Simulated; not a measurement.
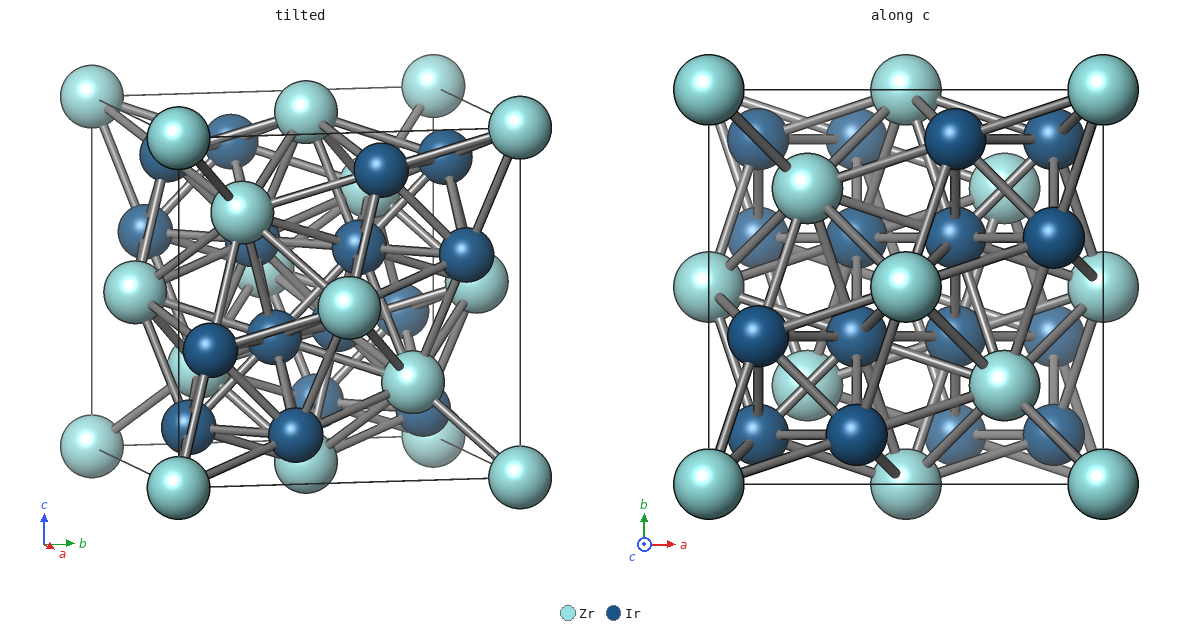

We look at a ball-and-stick model of the crystal slightly off an axis and along the c axis. One conventional unit cell is framed, with atoms on its boundary repeated. Cell: a = 7.42 Å, b = 7.42 Å, c = 7.42 Å, α = 90.00°, β = 90.00°, γ = 90.00°.

The structure was taken from a structure as deposited in the Crystallography Open Database. Earlier steps of the study may have refined or changed the cell and positions. It was run through an electronic-structure code as a DFT input.

Characterise what is shown.

Answer. Its composition is ZrIr₂. The structure has Fd-3m (No. 227) symmetry and a face-centred cubic lattice. It belongs to the family called cubic Laves phase (C15, MgCu₂ type). With Z = 8, the cell contains 8 Zr, 16 Ir. Each Zr has twelve Ir and four Zr (about 3.1 Å to Ir, 3.2 Å to Zr). The coordination shell of Ir holds six Zr and six Ir (about 3.1 Å to Zr, 2.6 Å to Ir). The bonds build a three-dimensional framework.

Setup: DFT PBE, scalar-relativistic, plane waves, PAW; wavefunction cutoff 420 eV, k-points about 0.18 Å⁻¹ apart, Gaussian smearing of 0.1 eV, no spin polarisation.

Is the electronic structure metallic or gapped?

Answer. No gap: in this calculation bands cross the Fermi level.

State the Bader charges by element.

Answer. Zr +1.61 e; Ir -0.81 e.

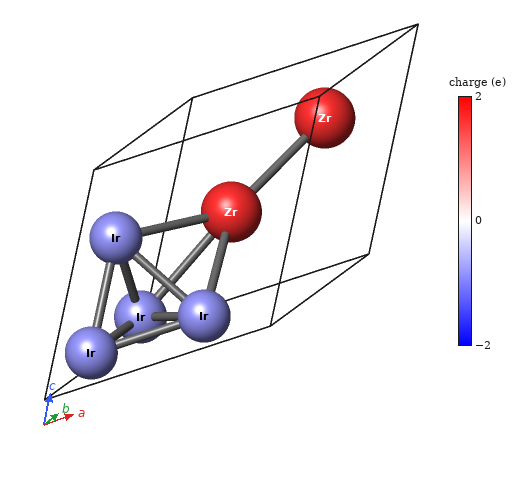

The atoms coloured by those charges. The run's cell of 6 atoms is drawn, so axes and origin can differ from the first picture.

Does this geometry sit at a stationary point of the energy?

Answer. Yes. All forces vanish to within 0.01 eV/Å. The pressure is 0.0 GPa, close to zero.

Cost: the PBE single point behind this (6 atoms in its input) took 2.7 min of wall time on one thread of Intel Xeon at 2.5 GHz (Skylake/Cascade Lake), with a peak memory of 0.59 GiB. Command: `dft run input.yaml --threads 1 --pin off --max-ram 2560MiB --backend cpu --events-out ev --progress --plain --runs-dir out`. The host was shared with other jobs. The program was a development build.
